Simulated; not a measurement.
## Single-point calculation of CoCu₂SnSe₄

- system: CoCu₂SnSe₄ (8 atoms in the cell)
- method: DFT with PBE, PAW plane waves, no spin polarisation

The structure derives from an entry of the Crystallography Open Database. Figures and captions count atoms from 1; the log counts them from 0 in places.

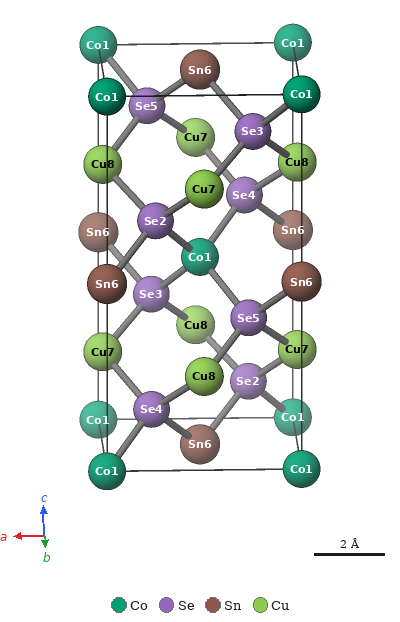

*The structure as given in the input (ball-and-stick view of the cell 2 times as large as that of the calculation, set on its symmetry axes, seen at an oblique angle; atoms are numbered from 1 in the order of the input).*

Near neighbours in the crystal (not all of them lie inside the picture): Co has 4 Se at 2.41 Å; Se has 1 Co at 2.41 Å, 2 Cu at 2.40 Å and 1 Sn at 2.55 Å; Sn has 4 Se at 2.55 Å; Cu has 4 Se at 2.40 Å.

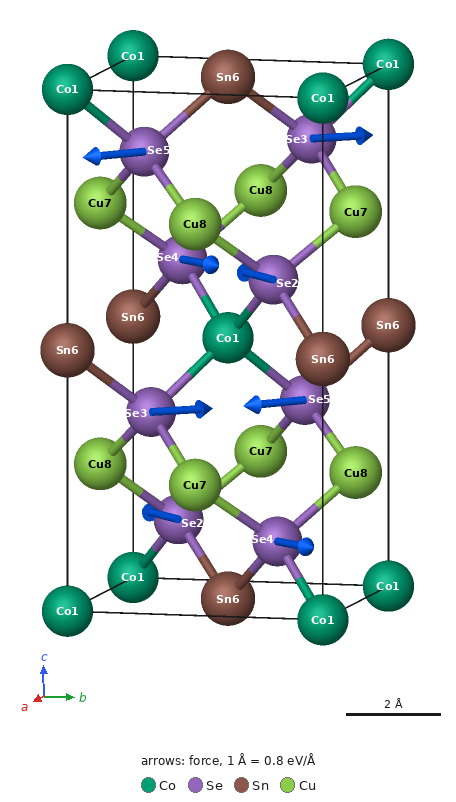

*Forces on the atoms as blue arrows (ball-and-stick view of the cell 2 times as large as that of the calculation, set on its symmetry axes, seen slightly off an axis; atoms are numbered from 1 in the order of the input).*

The largest act on all 4 Se atoms (1.23 eV/Å). The geometry is not a stationary point of this energy.

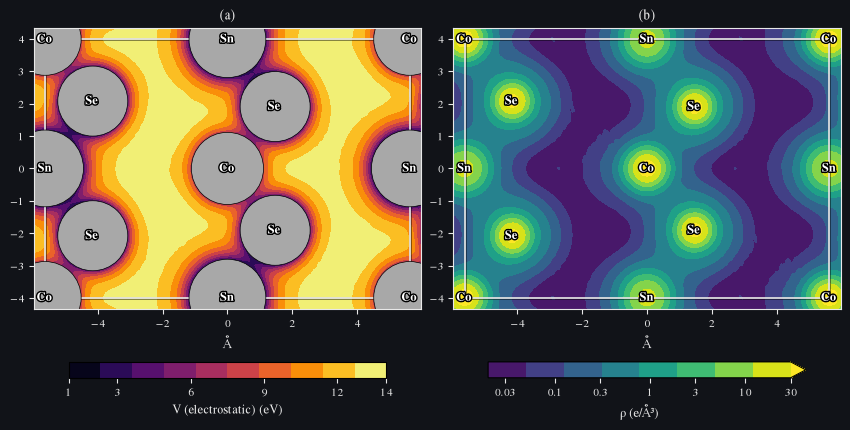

*(a) electrostatic potential (local pseudopotential plus Hartree) felt by an electron; (b) valence electron density on the (11̄0) plane of the conventional cell. Grey discs, where drawn, cover atomic cores.*

The section cuts through Co, Se and Sn sites. Co–Se (2.41 Å): ρ at the midpoint is about 0.5 e/Å³. Sn–Se (2.55 Å): ρ at the midpoint is about 0.51 e/Å³. The density dies away to nearly zero in the voids. Outside the cores the potential energy rises away from the atoms and is highest about 2.3 Å from the nearest atoms; outside the discs it spans about 12 eV, and its zero is arbitrary. In a PAW calculation such maps are meaningful between the atoms, not at the nuclei.

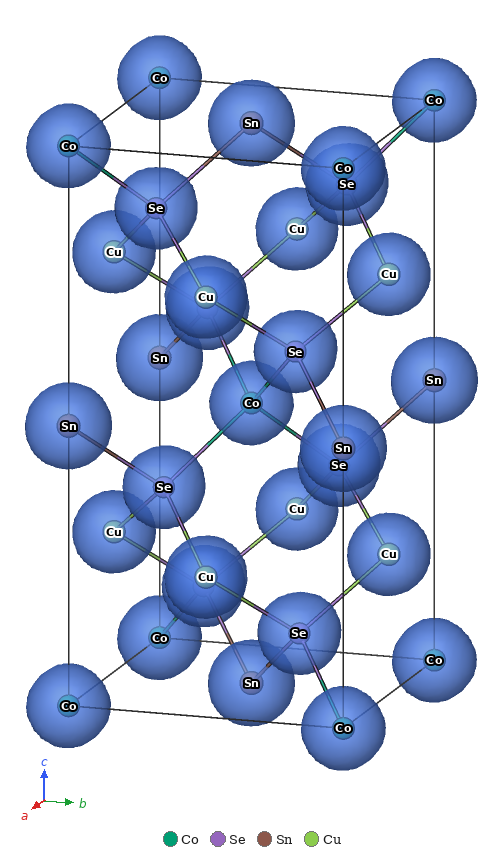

*Isosurface of the valence pseudo-density at 1 e/Å³ (blue), seen slightly off an axis. Sticks mark near contacts. The outline is the cell set on symmetry axes.*

At this value the density breaks into separate islands; it holds about 75 % of the electrons treated as valence (semicore included). It is pinched off along the Cu–Se (2.40 Å), Co–Se (2.41 Å) and Sn–Se (2.55 Å) contacts. On the grid the lowest density along these lines, outside the cores, is 0.46 e/Å³ (Cu–Se, 2.40 Å), 0.47 e/Å³ (Co–Se, 2.41 Å) and 0.5 e/Å³ (Sn–Se, 2.55 Å).

The input that produced these results follows, with the program's output.

## The input
```yaml
crystal:
  lattice:
    - [0.0, 5.637127, 0.0]
    - [5.637127, 0.0, 0.0]
    - [2.818563, 2.818563, -5.626882]
  atoms:
    - { symbol: Co, position: [0.0, 0.0, 0.0] }
    - { symbol: Se, position: [0.3702, 0.3702, 0.7384] }
    - { symbol: Se, position: [0.6298, 0.1086, 0.2616] }
    - { symbol: Se, position: [0.8914, 0.8914, 0.7384] }
    - { symbol: Se, position: [0.1086, 0.6298, 0.2616] }
    - { symbol: Sn, position: [0.5, 0.5, 0.0] }
    - { symbol: Cu, position: [0.75, 0.25, 0.5] }
    - { symbol: Cu, position: [0.25, 0.75, 0.5] }
  symmetry: { tolerance: 0.0003 }
kpoints:
  mp_grid: { grid: [4, 4, 4], shift: [0, 0, 0] }
magnetization:
  spin_polarized: false
scf:
  occupations: { method: fermi_dirac }
hamiltonian:
  pseudopotentials: { kind: paw }
  xc: pbe
basis:
  ecutwfc: 420
output:
  forces: true
  stress: true
  eigenvalues: true
  write_density: true
  write_potential: true
  elf: true
  volumetric_format: npy
```

Run as:
```bash
dft run input.yaml --threads 1 --pin off --max-ram 2560MiB --backend cpu --events-out ev --progress --plain --runs-dir out
```

## Output
```
Engine: dft, aarch64-unknown-linux-gnu
Pseudopotentials: kind: paw
Pseudopotential: Co, paw, valence charge 17, recommended cutoff 420 eV (normal), Co.paw
Pseudopotential: Se, paw, valence charge 16, recommended cutoff 420 eV (normal), Se.paw
Pseudopotential: Sn, paw, valence charge 14, recommended cutoff 420 eV (normal), Sn.paw
Pseudopotential: Cu, paw, valence charge 19, recommended cutoff 420 eV (normal), Cu.paw
Functional definition: PBE
  parameter kappa = 0.804
  parameter beta = 0.06672455060314922
  exchange = pbe_x(kappa = kappa, mu = beta*pi^2/3)
  correlation = pbe_c(beta = beta)
Crystal: 8 atoms, lattice volume = 178.807 Å³
Basis set: ecut = 420 eV, 3491 PW (Γ), exchange–correlation on 80×80×96 points (8 copies of the dense FFT grid, shifted against one another)
Bands: 80, of which v1, the nominal top of the filled ones, is band 67 counted from 1 (66 counted from 0)
Symmetry: 8 space group operations
Space group: I-42m (ITA 121), of the structure as read, at distance tolerance 1.7e-3 Å
k-points: 13 of 64 (time reversal used)
Non-local potential: Co, projectors of the file, l = 0: 3, l = 1: 2, l = 2: 3, l = 3: 1
Non-local potential: Se, projectors of the file, l = 0: 2, l = 1: 2, l = 2: 3, l = 3: 1
Non-local potential: Sn, projectors of the file, l = 0: 2, l = 1: 2, l = 2: 2, l = 3: 2
Non-local potential: Cu, projectors of the file, l = 0: 3, l = 1: 2, l = 2: 3, l = 3: 1
PAW form: soft (Blöchl's): semilocal exchange-correlation on the pseudo side does not see the compensation charge
PAW one-centre angular grid: Co, 590 points (default); XC on 64 Gauss nodes
PAW one-centre angular grid: Se, 590 points (default); XC on 64 Gauss nodes
PAW one-centre angular grid: Sn, 590 points (default); XC on 64 Gauss nodes
PAW one-centre angular grid: Cu, 590 points (default); XC on 64 Gauss nodes
Initial density: superposition of atomic densities (neutral atoms: chi_scale 0, normalization atom), corrected by the library's trained network
Initial wavefunctions: pseudopotential atomic-orbital guess
Functional: x = pbe(κ = 0.804, μ = 0.2195149727645171), c = pbe(β = 0.06672455060314922)
SCF iter   1: F=—  HF=-46278.247431 eV  |F-HF|=—  |Δ(HF+E_count)|=         —  Δρ=2.31e-3  dr2=6.62e-3  ethr=1.77e-3  ⟨swp⟩=5.9  Hψ=3780  notcnv=0  defer=12
preconditioner: auto → LDOS  [metal: Δε(μ)=0.009 eV  Ē_g=11.156 eV  σ=0.100 eV  W_gap=0.02  n_scr=60 (ndim 8)  ℏωp=23.1 eV  f_vac=0.121  D(μ)=7.93/eV (n_scr^D=68)  β→1.0]
SCF iter   2: F=—  HF=-46278.247721 eV  |F-HF|=—  |Δ(HF+E_count)|=   2.90e-4  Δρ=1.09e-3  dr2=1.35e-3  ethr=4.98e-6  ⟨swp⟩=2.3  Hψ=2041  notcnv=0  defer=18
SCF iter   3: F=—  HF=-46278.247692 eV  |F-HF|=—  |Δ(HF+E_count)|=   2.89e-5  Δρ=1.09e-3  dr2=1.04e-3  ethr=1.02e-6  ⟨swp⟩=2.0  Hψ=1837  notcnv=0  defer=18
SCF iter   4: F=—  HF=-46278.247581 eV  |F-HF|=—  |Δ(HF+E_count)|=   1.11e-4  Δρ=3.57e-4  dr2=1.90e-4  ethr=7.82e-7  ⟨swp⟩=1.9  Hψ=1025  notcnv=0  defer=18
SCF iter   5: F=—  HF=-46278.247602 eV  |F-HF|=—  |Δ(HF+E_count)|=   2.04e-5  Δρ=7.80e-5  dr2=5.40e-6  ethr=1.42e-7  ⟨swp⟩=2.0  Hψ=1060  notcnv=0  defer=18
SCF iter   6: F=—  HF=-46278.247589 eV  |F-HF|=—  |Δ(HF+E_count)|=   1.23e-5  Δρ=7.90e-5  dr2=1.05e-5  ethr=4.06e-9  ⟨swp⟩=2.0  Hψ=1840  notcnv=0  defer=18
SCF iter   7: F=—  HF=-46278.247590 eV  |F-HF|=—  |Δ(HF+E_count)|=   1.74e-7  Δρ=2.01e-5  dr2=6.67e-7  ethr=4.06e-9  ⟨swp⟩=1.0  Hψ=991  notcnv=0  defer=18
SCF iter   8: F=—  HF=-46278.247590 eV  |F-HF|=—  |Δ(HF+E_count)|=   7.66e-8  Δρ=1.68e-5  dr2=3.96e-7  ethr=5.02e-10  ⟨swp⟩=2.0  Hψ=1248  notcnv=0  defer=18
SCF iter   9: F=-46278.247590 eV  HF=-46278.247590 eV  |F-HF|=3.05e-8  |Δ(HF+E_count)|=   2.68e-8  Δρ=4.26e-6  dr2=3.49e-8  ethr=7.52e-11  ⟨swp⟩=12.2  Hψ=7878  notcnv=0
SCF 1 converged in 9 iterations: F = -46278.247590 eV  dr2 = 3.49e-8
  greatest PAW one-centre occupation: 1.001 electrons in one spin orbital (limit 2), on the Co atom at site 0 (counted from 0), in its partial waves of l = 1
SCF converged after 9 iterations
Free energy (F): -46278.247590 eV
Harris-Foulkes:  -46278.247590 eV  (|F-HF|=3.05e-8)
Internal energy: -46277.990232 eV  (E = F + TS)
E sigma→0 (E₀):  -46278.118911 eV
Entropy (-TS):   -0.257357 eV (-32.170 meV/atom)
Fermi energy:    9.264951 eV
--- Per-component energies (eV) ---
  E_band       = -2992.235787
  E_kinetic    = 1711.143217
  E_local      = -25961.282198  (includes V_loc(G=0)·N_el)
  E_nonlocal   = -1156.643601
  E_hartree    = 12118.820391
  E_xc         = -1132.235018
  E_vxc        = -918.294817  (∫ρ·V_xc dr)
  E_paw        = -16641.325484  (= ΣΔE_a)
  E_vpaw       = -904.804349  (= ΣTr[D̂ρ^β])
  E_aug_tail   = -0.001647  (compensation charges beyond the density's cutoff)
  E_ewald      = -15216.465892
  E_smearing   = -0.257357  (= −TS)
  E_closure    = -0.000000  (closes the sum)
  Σ components = -46278.247590   (vs F -46278.247590, Δ=0.00e0)
--- Forces (eV/Å), atoms counted from 1 ---
  atom   1  Co     0.00000000     0.00000000     0.00000000
  atom   2  Se    -0.86896187    -0.86896187     0.02040098
  atom   3  Se    -0.86896187     0.86896187    -0.02040090
  atom   4  Se     0.86896187     0.86896187     0.02040082
  atom   5  Se     0.86896187    -0.86896187    -0.02040090
  atom   6  Sn     0.00000000     0.00000000     0.00000000
  atom   7  Cu    -0.00000000    -0.00000000    -0.00000000
  atom   8  Cu    -0.00000000    -0.00000000     0.00000000
  max |Σ_I F_I| component: 2.72e-16 eV/Å
--- Stress (GPa, compression-positive) ---
        1.558051      -0.000000      -0.000000
       -0.000000       1.558051      -0.000000
       -0.000000      -0.000000       1.121244
  P = ⅓ Tr σ = 1.4124 GPa (14.124 kbar)
--- Band table (eV; the first three rows and the last of 13) ---
  k-point 0: bands = ["-102.9832", "-102.9832", "-85.0193", "-60.3964", "-60.3964", "-60.3963", "-60.3963", "-60.3279", "-60.3279", "-48.3906", "-48.3284", "-48.3284", "-38.9366", "-38.9365", "-38.9363", "-38.9363", "-38.9060", "-38.9058", "-38.9056", "-38.9056", "-38.8997", "-38.8997", "-38.8997", "-38.8997", "-38.8172", "-38.8170", "-38.8169", "-38.8168", "-38.8167", "-38.8167", "-38.8167", "-38.8167", "-12.9098", "-12.9091", "-12.9091", "-12.8406", "-12.8379", "-5.2746", "-3.9778", "-3.9690", "-3.9690", "1.3197", "4.1103", "4.1475", "4.2231", "4.9529", "5.0467", "5.0467", "5.4692", "5.4692", "5.5484", "5.8849", "5.8849", "6.8199", "6.8863", "6.9203", "6.9203", "6.9449", "7.0397", "7.1476", "7.8164", "8.0392", "8.1149", "8.1149", "8.8477", "9.5864", "9.9053", "9.9053", "9.9248", "11.3236", "12.3091", "12.9598", "12.9598", "14.1170", "14.4713", "14.6970", "14.6970", "15.4431", "16.0009", "16.0009"]
  k-point 1: bands = ["-102.9832", "-102.9832", "-85.0193", "-60.3964", "-60.3964", "-60.3963", "-60.3963", "-60.3279", "-60.3279", "-48.3906", "-48.3284", "-48.3284", "-38.9367", "-38.9364", "-38.9363", "-38.9363", "-38.9060", "-38.9058", "-38.9056", "-38.9056", "-38.8998", "-38.8997", "-38.8997", "-38.8997", "-38.8172", "-38.8170", "-38.8170", "-38.8167", "-38.8167", "-38.8167", "-38.8167", "-38.8167", "-12.9099", "-12.9090", "-12.9090", "-12.8406", "-12.8379", "-5.1247", "-4.2026", "-3.9748", "-3.9748", "1.3499", "3.9286", "4.0420", "4.7483", "5.1020", "5.1020", "5.2573", "5.3302", "5.5054", "5.5054", "5.9151", "5.9151", "6.8206", "6.8314", "6.9427", "6.9773", "6.9773", "7.0710", "7.2237", "7.6747", "8.0570", "8.2442", "8.2442", "8.7166", "9.1596", "9.5101", "9.5101", "10.6700", "11.4328", "12.1254", "12.1254", "12.4931", "13.3900", "13.8627", "14.1672", "14.9087", "14.9087", "17.5788", "17.7827"]
  k-point 2: bands = ["-102.9832", "-102.9831", "-85.0193", "-60.3964", "-60.3964", "-60.3963", "-60.3963", "-60.3279", "-60.3279", "-48.3906", "-48.3284", "-48.3284", "-38.9367", "-38.9364", "-38.9363", "-38.9363", "-38.9060", "-38.9057", "-38.9056", "-38.9056", "-38.8998", "-38.8997", "-38.8997", "-38.8996", "-38.8172", "-38.8170", "-38.8170", "-38.8168", "-38.8168", "-38.8167", "-38.8167", "-38.8166", "-12.9099", "-12.9089", "-12.9089", "-12.8406", "-12.8379", "-4.8175", "-4.5812", "-3.9806", "-3.9806", "1.3673", "3.7481", "4.4111", "4.7223", "5.1395", "5.1395", "5.2875", "5.5630", "5.5630", "5.5754", "5.9492", "5.9492", "6.5882", "6.8213", "6.9416", "6.9568", "7.0603", "7.0603", "7.5347", "7.6592", "8.0716", "8.3794", "8.3794", "8.4820", "9.0990", "9.1636", "9.1636", "10.7828", "11.3867", "11.3867", "11.5036", "12.9183", "13.0861", "13.4811", "13.7118", "15.8132", "15.8132", "16.5958", "17.1580"]
  k-point 12: bands = ["-102.9832", "-102.9832", "-85.0193", "-60.3964", "-60.3964", "-60.3963", "-60.3963", "-60.3279", "-60.3279", "-48.3906", "-48.3284", "-48.3284", "-38.9365", "-38.9365", "-38.9364", "-38.9364", "-38.9059", "-38.9058", "-38.9057", "-38.9057", "-38.8997", "-38.8997", "-38.8997", "-38.8996", "-38.8170", "-38.8170", "-38.8170", "-38.8168", "-38.8168", "-38.8168", "-38.8168", "-38.8167", "-12.9106", "-12.9094", "-12.9094", "-12.8399", "-12.8376", "-4.5973", "-4.2397", "-4.2356", "-4.2356", "1.3116", "3.6503", "3.6569", "3.6569", "5.2315", "5.2315", "5.4991", "5.5691", "5.5909", "5.6098", "5.8193", "5.8193", "6.8491", "6.8491", "7.0447", "7.1055", "7.1055", "7.3083", "7.8385", "7.8385", "7.8981", "8.5341", "8.5953", "8.7772", "9.2756", "9.4195", "9.4195", "10.2474", "12.2294", "12.5629", "12.5629", "13.7847", "13.7847", "14.2770", "14.8087", "15.6068", "15.6232", "15.6232", "16.1538"]
```

## Results in brief

| quantity | value |
| --- | --- |
| outcome | converged |
| space group (tolerance 0.01 Å) | I-42m (121) |
| electrons treated | 133 |
| free energy | −46278.2476 eV |
| Fermi energy | 9.265 eV |
| pressure | 1.41 GPa |
| largest force (length of the vector) | 1.229 eV/Å |
| hardware | 1 thread of Arm Neoverse V1, 24 GiB of memory available, shared host |
| wall time | 28 s |
| peak memory | 0.51 GiB |

## Remarks

The run has no spin polarisation, so a magnetic state may lie lower.
